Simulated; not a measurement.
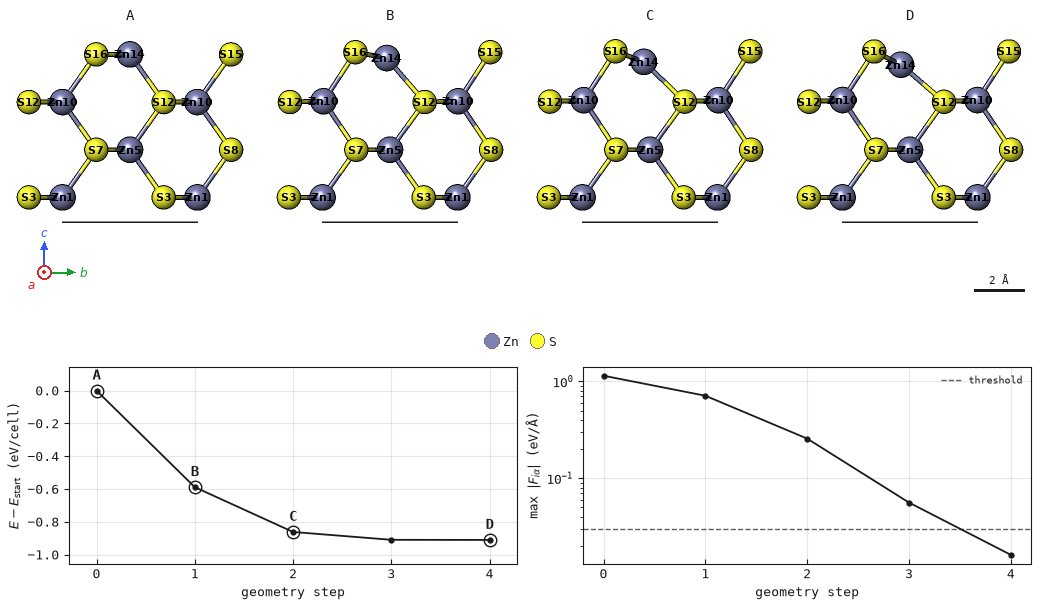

Frames of a constrained relaxation of a slab of composition ZnS (cut from the F-43m phase), marked on the history of the run. Style: ball-and-stick. Shown: the cell of the calculation, outlined in the plane, without the vacuum (origin shifted), along the a axis.

Case: clean slab, lower planes held. The slab is the (1 1 0) face of ZnS. 8 atoms are held fixed.

These are results of DFT PBE, scalar-relativistic, plane waves, PAW, not measurements. Settings: plane-wave cutoff 420 eV; k-point mesh 2 × 3 × 1; occupations gaussian; smearing width 0.05 eV; no spin polarisation; dipole correction; atoms relaxed in a fixed cell; force threshold 0.03 eV/Å; at most 70 steps.

Describe the path.

Answer. The largest moves, 0.55 Å, are those of Zn atoms. Largest moves by element: Zn 0.55 Å, S 0.15 Å. The cell doesn't change. Near-neighbour distances that change, for instance: S–Zn 2.357 → 2.272 Å, S–Zn 2.357 → 2.423 Å, S–Zn 2.357 → 2.337 Å, S–Zn 2.357 → 2.373 Å. Bond angles that change, for instance: Zn–S–Zn 109.5° → 93.6°, Zn–S–Zn 109.5° → 95.5°, S–Zn–S 109.5° → 121.0°. Over 4 geometry steps the energy falls by 0.910 eV per cell of the calculation. Largest force component left free by the constraints: 1.1 eV/Å at the start, 0.016 eV/Å at the end. The run took 54 s on 4 threads of Intel(R) Xeon(R) Platinum 8259CL CPU @ 2.50GHz (Skylake/Cascade Lake), with other jobs on the host, peak memory 1.6 GiB. From step 0 to 1: Zn atoms move most (0.19 Å), energy −0.588 eV per cell of the calculation. From step 1 to 2: Zn atoms move most (0.19 Å), energy −0.273 eV per cell of the calculation. From step 2 to 4: Zn atoms move most (0.16 Å), energy −48.6 meV per cell of the calculation.

```
step  E − E(0), meV/atom  largest force component, eV/Å
   0                0.00                         1.1475
   1              -36.78                         0.7128
   2              -53.85                         0.2571
   3              -56.83                         0.0561
   4              -56.88                         0.0162
```
